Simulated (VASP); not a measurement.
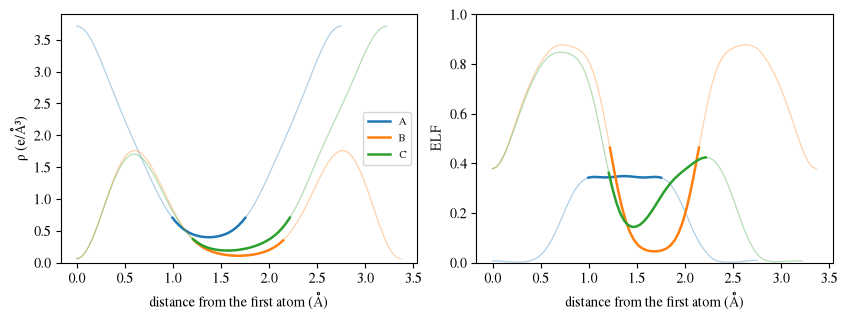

LaPt₂. Valence charge density (pseudo) and electron localisation function along straight lines between neighbouring atoms. Thin, pale parts lie inside the atomic spheres.

Space group Fd-3m.

These are results of VASP, Kohn-Sham DFT of a periodic cell, PBEsol, VASP PAW PBE potentials, recommended, not measurements.

Core electrons are frozen (PAW), and the valence fields are smoothed inside the atomic spheres.

Which curve belongs to which contact (La–La, La–Pt and Pt–Pt)? The first atom named is at distance zero.

Answer. Curve A: Pt–Pt (2.75 Å): ρ is about 0.4 e/Å³ halfway; the ELF is about 0.35 at the midpoint. Curve B: La–La (3.37 Å): ρ at the midpoint is about 0.11 e/Å³; the ELF is about 0.05 at the midpoint (no shared electron pair shows on this line). Curve C: La–Pt (3.22 Å): ρ at the midpoint is about 0.19 e/Å³; the ELF is about 0.20 at the midpoint (no shared electron pair shows on this line).

Run time: the PBEsol single point behind this (6 atoms in its input) took 45 s of wall time on one MPI rank of Intel Xeon 6975P-C (Granite Rapids). Launch command: `mpirun -np 1 vasp_std > vasp.out`. The host was shared with other jobs, which can slow a run.
